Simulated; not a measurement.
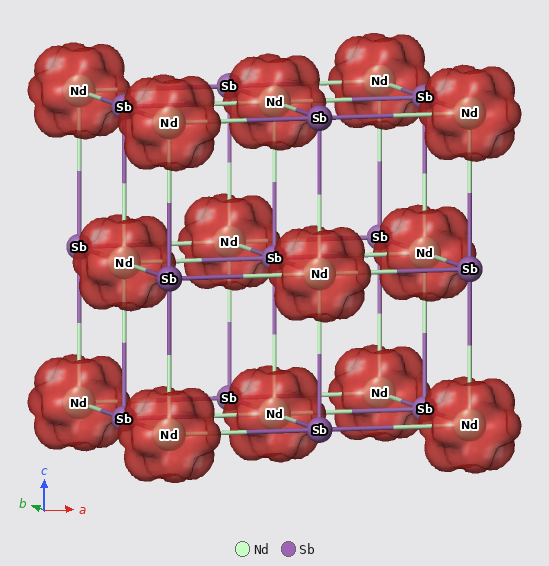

Figure. NdSb. Isosurface of the spin density at +0.08 e/Å³ (red), seen slightly off an axis. Sticks mark near contacts.

Space group Fm-3m; computed pressure about 2 GPa in this cell; the SCF solution may not be the lowest one; no Hubbard U on the f states and no spin–orbit coupling; the program warned that an open shell was started evenly filled; spin-polarised.

Level of theory: Kohn-Sham DFT of a periodic cell, PBE, built-in PAW.

The density is the valence pseudo-density of a PAW calculation; it isn't the true density close to the nuclei.

Question: Describe the spin distribution.

Answer: The spin density sits on Nd: +3.1 μB (×4) in one cell of 8 atoms, with smaller moments on other sites: Sb (up to −0.09 μB): parallel moments, as they must be, since the calculation's own cell holds one magnetic site. The cell of the calculation (2 atoms) carries 3.1 μB of net spin moment.

Timing: the PBE single point behind this (2 atoms in its input) took 5.7 s of wall time on 2 threads of AMD EPYC 7R43 (Zen 3), with a peak memory of 0.42 GiB. The host was shared with other jobs. The program was a development build.
